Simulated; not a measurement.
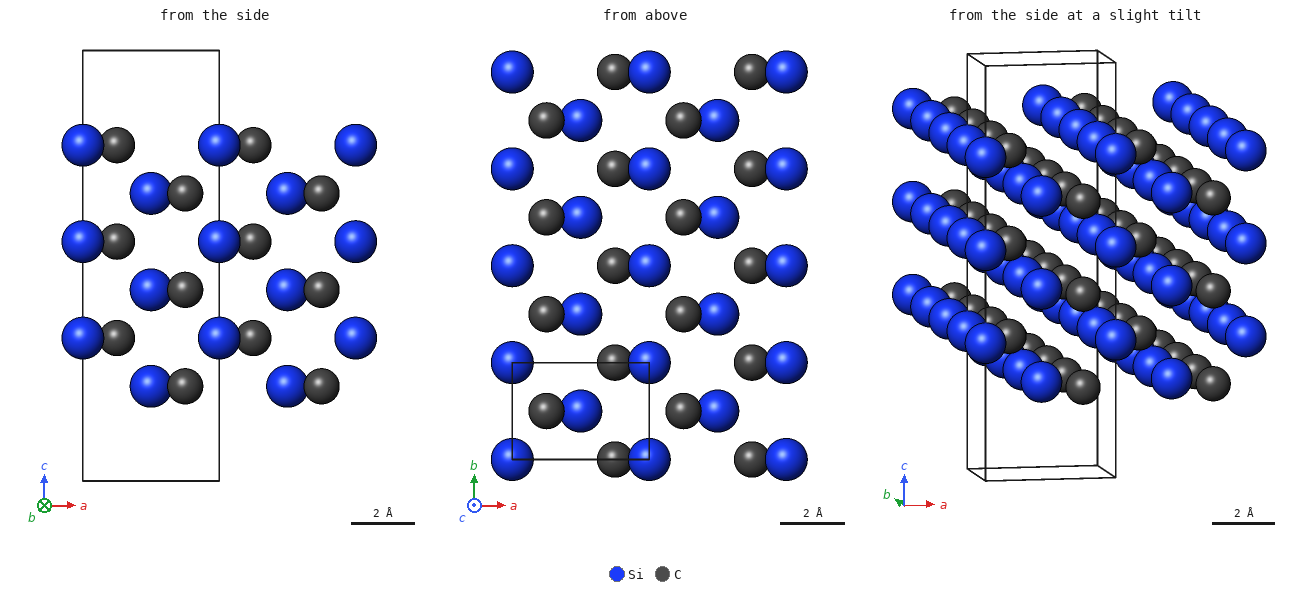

A spheres-only picture of a periodic slab, seen from the side, from above and from the side at a slight tilt. The surface normal points up in side views; the box is the simulation cell. 2×4 cells are drawn in the plane, with atoms at the edges repeated.

The cell holds 6 Si, 6 C.

### Give the termination of both faces.

The top face ends in C and Si, the bottom face in C and Si. The two faces are alike.

### How thick is it?

About 8 Å from the lowest to the highest atom, with about 6 Å of vacuum to the next image.

### What layers make up the slab, from top to bottom?

Six planes: SiC / SiC / SiC / SiC / SiC / SiC.

Provenance: a structure as deposited in the Crystallography Open Database. The crystal was then opened or pressed together across a cut. A calculation with the program used it as input.

At this level of theory the run's own cell isn't at rest (forces up to 3.2 eV/Å), so its distances can differ from those at equilibrium, the more so the softer the solid.

Cost: the PBE single point behind this (12 atoms in its input) took 10 s of wall time on 2 threads of Intel Xeon Platinum 8259CL (Skylake/Cascade Lake), with a peak memory of 0.56 GiB. The host was shared, so the time is rough. The program was a development build.
